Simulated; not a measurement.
Take the following structure.

```cif
data_structure
_symmetry_space_group_name_H-M 'P 1'
_symmetry_Int_Tables_number 1
_cell_length_a 3.1851
_cell_length_b 3.1851
_cell_length_c 14.2157
_cell_angle_alpha 90.000
_cell_angle_beta 90.000
_cell_angle_gamma 120.000
_cell_volume 124.89
loop_
_atom_site_label
_atom_site_type_symbol
_atom_site_fract_x
_atom_site_fract_y
_atom_site_fract_z
_atom_site_occupancy
Mo1 Mo 0.66667 0.33333 0.25000 1
Mo2 Mo 0.33333 0.66667 0.75000 1
S1 S 0.66667 0.33333 0.64010 1
S2 S 0.33333 0.66667 0.35990 1
S3 S 0.66667 0.33333 0.85990 1
S4 S 0.33333 0.66667 0.14010 1
```

### Interpret the file: composition, symmetry and coordination.

Its composition is MoS₂. It is primitive hexagonal, space group P6_3/mmc (No. 194). The structure is of the kind named 2H molybdenite (MoS₂) type. Cell content 2 Mo, 4 S; Z = 2. The polyhedra are MoS6 trigonal prisms; they share edges. About every Mo there are six S in a trigonal prismatic arrangement at 2.41 Å. Each S is bonded to three Mo in a trigonal pyramidal arrangement at 2.41 Å. Some metal-metal contacts may not be counted. The contacts within bonding distance build MoS2 layers parallel to (001).

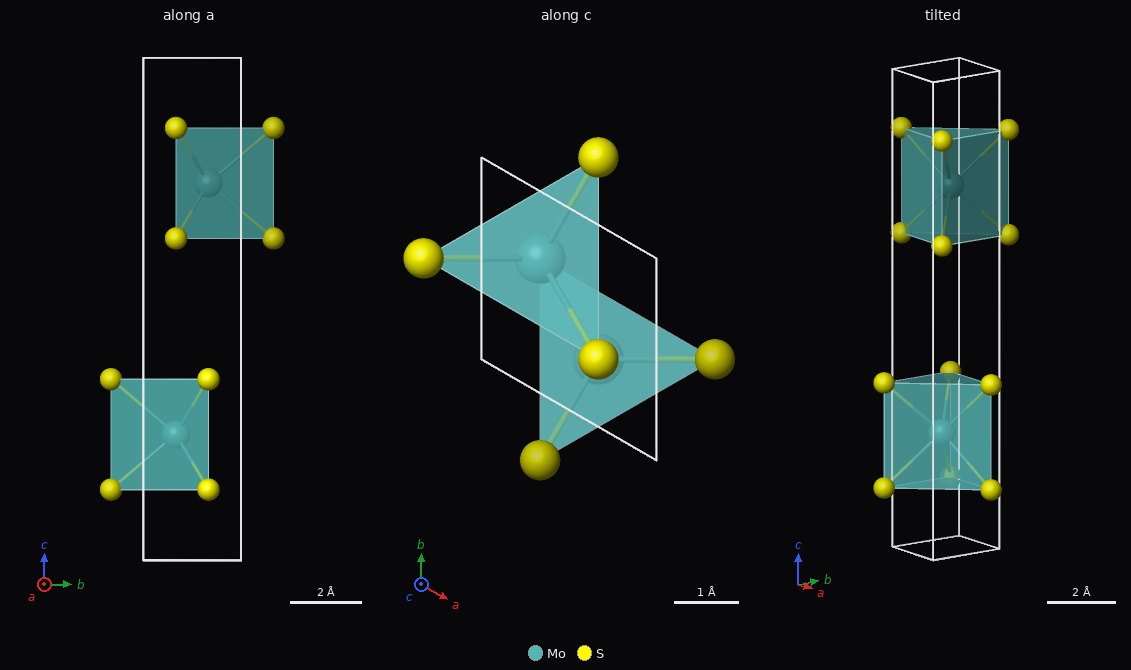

View along the a axis, along the c axis and slightly off an axis, drawn as a polyhedral model. Atoms at the boundary of the conventional unit cell (the box) are drawn once for each face, edge or corner they touch. Some atoms of the next cells are drawn as well.

Its origin is a structure listed in the Materials Project. Earlier steps of the study may have refined or changed the cell and positions. A calculation with the program used it as input.

Time and hardware: the run behind this (6 atoms in its input, 2 SCF iterations) took 13 s of wall time on one thread of Arm Neoverse V2, with a peak memory of 0.41 GiB. Command: `dft run input.yaml --threads 1 --pin off --max-ram 2560MiB --backend cpu --events-out ev --progress --plain --runs-dir out`. The host was shared, and the program was a development build.
